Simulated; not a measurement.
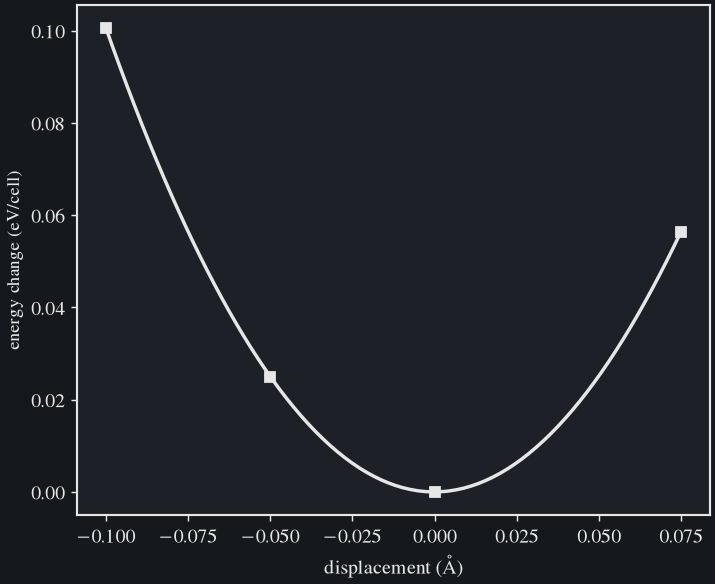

Plotted: energy change against displacement for Al₂Ru, space group Fddd (No. 70).

Structure:
```yaml
crystal:
  lattice:
    - [0.00000, 3.98765, 4.38508]
    - [2.35057, 0.00000, 4.38508]
    - [2.35057, 3.98765, 0.00000]
  atoms:
    - { symbol: Al, position: [0.07895, 0.42105, 0.07895] }
    - { symbol: Al, position: [0.42105, 0.07895, 0.42105] }
    - { symbol: Al, position: [0.17105, 0.82895, 0.17105] }
    - { symbol: Al, position: [0.82895, 0.17105, 0.82895] }
    - { symbol: Ru, position: [0.75000, 0.75000, 0.75000] }
    - { symbol: Ru, position: [0.50000, 0.50000, 0.50000] }
```

Calculation: all atoms of one element of a crystal moved along a line, all else fixed, by plane-wave density functional theory with PAW datasets, free energies less that of the undisturbed cell; scalar-relativistic. Level: PBEsol, no spin polarisation.

wave cutoff 420 eV; k mesh 10×10×10; occupations Gaussian; smearing width 0.03 eV; k shift (0, 0, 0) (mesh steps); start relaxed; moved element Al; direction (0.458, −0.2454, −0.8544) (Cartesian unit vector).

Q: Does the undistorted structure sit at the bottom of the curve?

A: Yes: the energy rises on both sides of the starting structure, which is therefore a minimum along this path.

Time and hardware: 4 of the runs behind this (PBEsol single point; inputs of 6 atoms) took 17 s to 2.2 min of wall time each, on one thread of Arm Neoverse V2. Launch command: `dft run input.yaml --threads 1 --pin off --max-ram 2560MiB --backend cpu --events-out ev --progress --plain --runs-dir out`. The hosts were shared with other jobs. The program was a development build.
